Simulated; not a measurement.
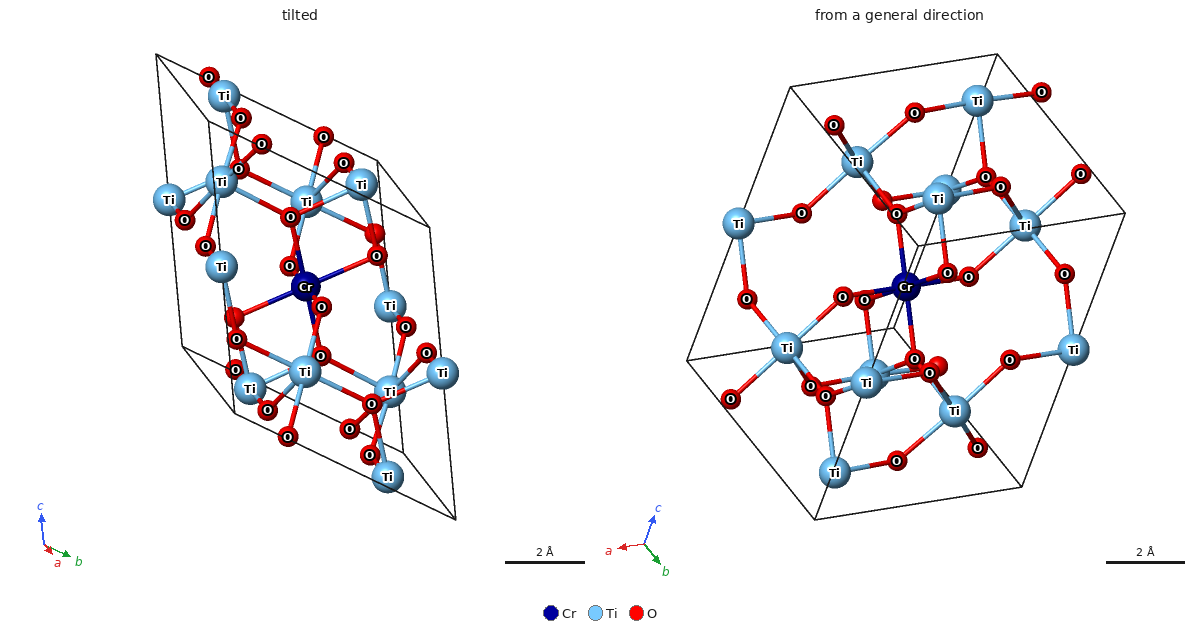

Crystal structure, ball-and-stick style, seen slightly off an axis and from a general direction. One supercell is framed, with atoms on its boundary repeated. The host is TiO₂, in a cell of 24 sites, and the cell is neutral.

> Which defect is modelled here, and what are its neighbours?

Chromium on a titanium site (a substitutional impurity). It is bonded to six O in a distorted octahedral arrangement at about 1.9 to 2.0 Å. Some metal-metal contacts may not be counted.

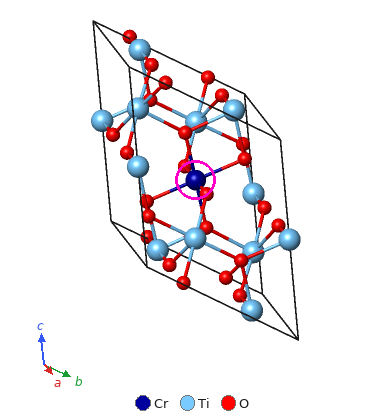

The same cell with a ring at the defect's site.

The atoms were relaxed in the host's cell with the program, DFT PBE+U, scalar-relativistic, plane waves, PAW.

Timing: the PBE+U relaxation behind this (24 atoms in its input) took 1.7 min of wall time on 4 threads of Arm Neoverse V1, with a peak memory of 1.5 GiB. The machine was shared with other jobs. The program was a development build.
